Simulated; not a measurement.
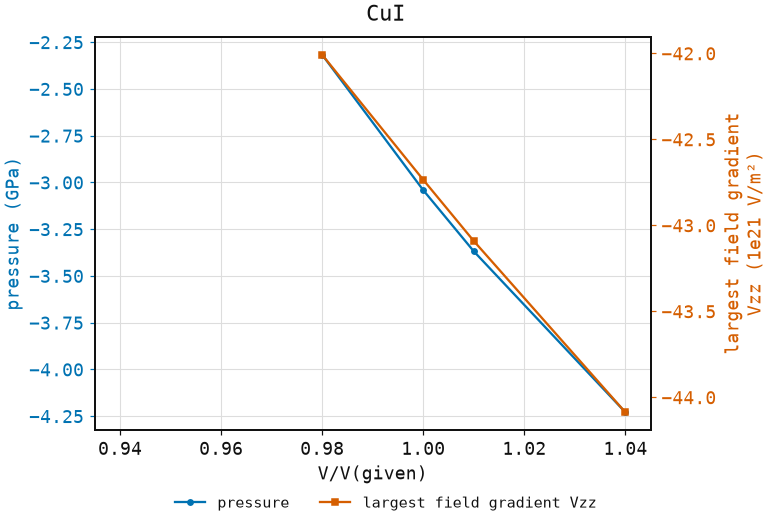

Plotted: pressure and largest field gradient Vzz against V/V(given) for CuI, space group Cmcm (No. 63).

Cell as given: a = 5.264 Å, b = 5.264 Å, c = 4.307 Å, α = 90.00°, β = 90.00°, γ = 89.66°; 4 atoms.

Calculation: periodic Kohn-Sham DFT of a crystal at fixed atoms, scaled to the stated factor times the given cell; pressure positive in compression. Level: LDA.

| setting | value |
| --- | --- |
| method | all-electron PAW |
| relativity | scalar |
| k mesh | 5×5×6 |
| occupations | Fermi–Dirac |
| smearing width | 0.02 eV |
| nucleus | Gaussian |

V(given) is 29.83 Å³/atom.

The point at V/V(given) 0.94 is left out of the plot. What does the calculation give there?

```tsv
V/V(given)	pressure (GPa)	largest field gradient Vzz (1e21 V/m²)
0.94	-0.551	-40.427
```

Limits of the calculation: field gradient without spin-orbit coupling on heavy atoms; no spin-orbit coupling on heavy atoms; the volumes run don't bracket the minimum of the energy, so any equilibrium value is extrapolated; the atomic fractions, and in a volume scan the shape, are frozen while scaling, which makes layered, chain and framework solids too stiff.

Time and hardware: 5 timed runs behind this (inputs of 4 atoms) took 18 to 58 s of wall time each (median 19 s), on one thread of Arm Neoverse V2. Launch command: `dft run input.yaml --threads 1 --pin off --max-ram 6144MiB --backend cpu --events-out ev --progress --plain --runs-dir out`. The hosts were shared, so the times are rough. The program was a development build.
